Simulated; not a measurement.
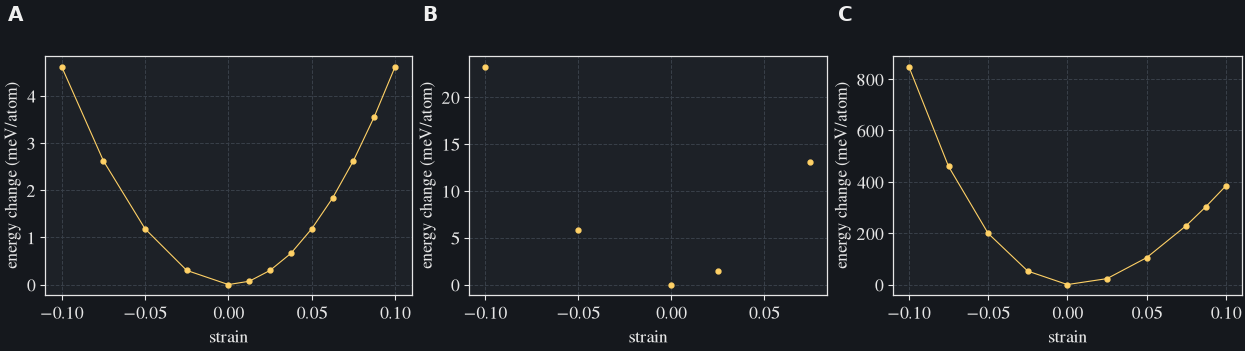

Each panel shows the energy change against strain for one of these solids: CaF₂, Pmc2_1 (No. 26), 14.1 Å³/atom, strain pattern [0, 0, 0, 1, 0, 0]; Mo, P6/mmm (No. 191), 16.6 Å³/atom, strain pattern [1, 1, 0, 0, 0, 0]; P, P4/mmm (No. 123), 79.9 Å³/atom, strain pattern [0, 0, 0, 0, 1, 0].

Method: homogeneous strain of a crystal along one Voigt pattern with engineering shear, fractional coordinates fixed, by plane-wave density functional theory with PAW datasets, free energies less that of the undisturbed cell, pressure positive in compression; scalar-relativistic. Level: r2SCAN, no spin polarisation.

> Match the panels to the solids.

A is P (energy change from 0.00 meV/atom to 4.61 meV/atom); B is CaF₂ (energy change from 0.00 meV/atom to 23.21 meV/atom); C is Mo (energy change from 0 meV/atom to 847 meV/atom).

For Mo, limits of the calculation: reference crystal is not relaxed.

For P, limits of the calculation: reference crystal is not relaxed.

Timing: 24 of the runs behind this (r2SCAN single point) took 7.8 to 42 s of wall time each (median 25 s), on one thread of various AMD EPYC and Intel Xeon processors. The hosts were shared, and the program was a development build.
